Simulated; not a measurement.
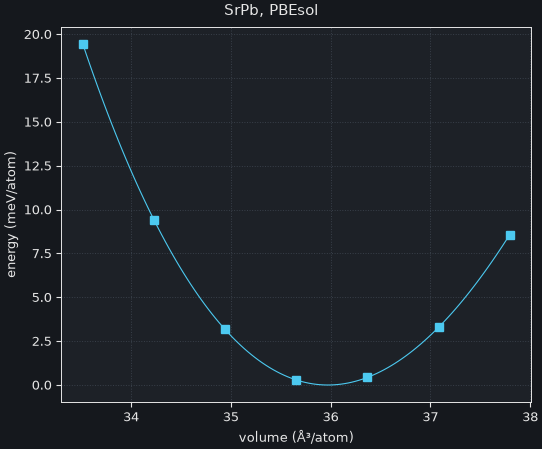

The plot gives the computed energy against volume for SrPb, space group Cmcm (No. 63).

The given structure:
```xyz
4
Lattice="2.5090 -6.1150 0.0000 2.5090 6.1150 0.0000 0.0000 0.0000 4.6480" Properties=species:S:1:pos:R:3 pbc="T T T"
Pb    2.5090    0.9539    1.1620
Pb    2.5090   -0.9539    3.4860
Sr    2.5090    4.5006    1.1620
Sr    2.5090   -4.5006    3.4860
```

Calculation: all-electron LAPW DFT, no spin polarisation; energies at scaled volumes of the given cell, shape and fractions fixed, counted from the fit's minimum, third-order Birch-Murnaghan fit. Level: PBEsol.

- k mesh: 6×6×6
- occupations: Fermi–Dirac
- smearing width: 0.05 eV
- potentials: all electron LAPW, scalar relativistic
- program settings: basis error eV/atom 0.001

From this curve and the settings, what does the calculation give for the pressure at the same points?

The pressure falls from 2.70 GPa at volume 33.52 Å³/atom to −1.44 GPa at 37.80 Å³/atom, and changes sign near 35.98 Å³/atom.

```tsv
volume (Å³/atom)	pressure (GPa)
33.52	2.70
34.23	1.81
34.94	1.01
35.66	0.29
36.37	-0.35
37.08	-0.92
37.80	-1.44
```

Note: spin-orbit coupling left out, heavy elements; the atomic fractions, and in a volume scan the shape, are frozen while scaling, which makes layered, chain and framework solids too stiff.

Run time: the PBEsol equation of state behind this (4 atoms in its input) took 1.7 min on 2 threads of AMD EPYC 9R45 (Zen 5). The host was shared, and the program was a development build.
